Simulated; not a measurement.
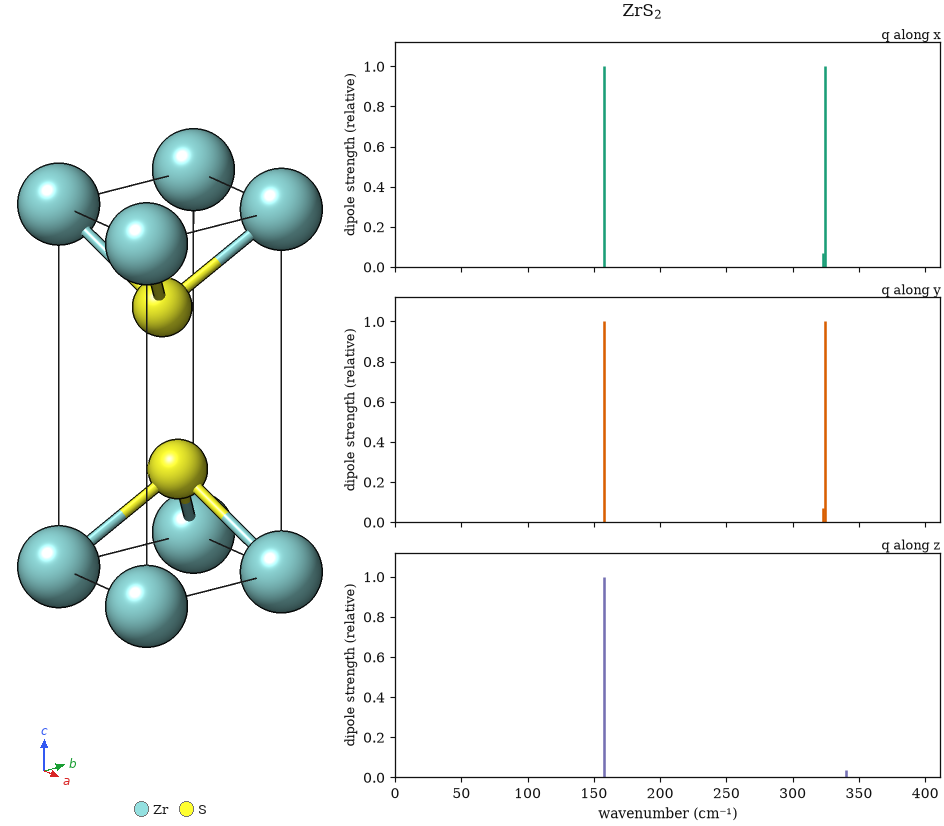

**Figure.** Polar optical modes, transverse and longitudinal, for each direction of approach to the zone centre for ZrS₂, space group P-3m1 (No. 164). Each panel is scaled to its strongest line. The conventional cell is drawn beside the plot.

Along x the polar lines lie at 158.0, 322.6, 324.4 cm⁻¹; along y the polar lines lie at 158.0, 322.6, 324.4 cm⁻¹; along z the polar lines lie at 158.0, 340.6 cm⁻¹ (lines above 2 % of the strongest).

How it was computed, with an electronic-structure code: optical phonons of an insulator on the approach to the zone centre along x, y and z with the field of polar modes, imaginary frequencies are negative; plane waves with PAW datasets. Level: PBEsol, no spin polarisation.

```tsv
setting	value
wave cutoff	420 eV
k mesh	12×12×6
occupations	fixed
volume relative to the relaxed cell	1.02
```

Structure:
```xyz
3
Lattice="3.6335 0.0000 0.0000 -1.8167 3.1467 0.0000 0.0000 0.0000 5.9851" Properties=species:S:1:pos:R:3 pbc="T T T"
Zr    0.0000    0.0000    0.0000
S     0.0000    2.0978    1.4511
S     1.8167    1.0489    4.5340
```

Timing: the PBEsol phonon run behind this took 2.1 min on one thread of AMD EPYC 9R45 (Zen 5), with a peak memory of 1.4 GiB. Command: `dft run input.yaml --threads 1 --pin off --max-ram 3072MiB --backend cpu --events-out ev --progress --plain --runs-dir out`. The host was shared, and the program was a development build.
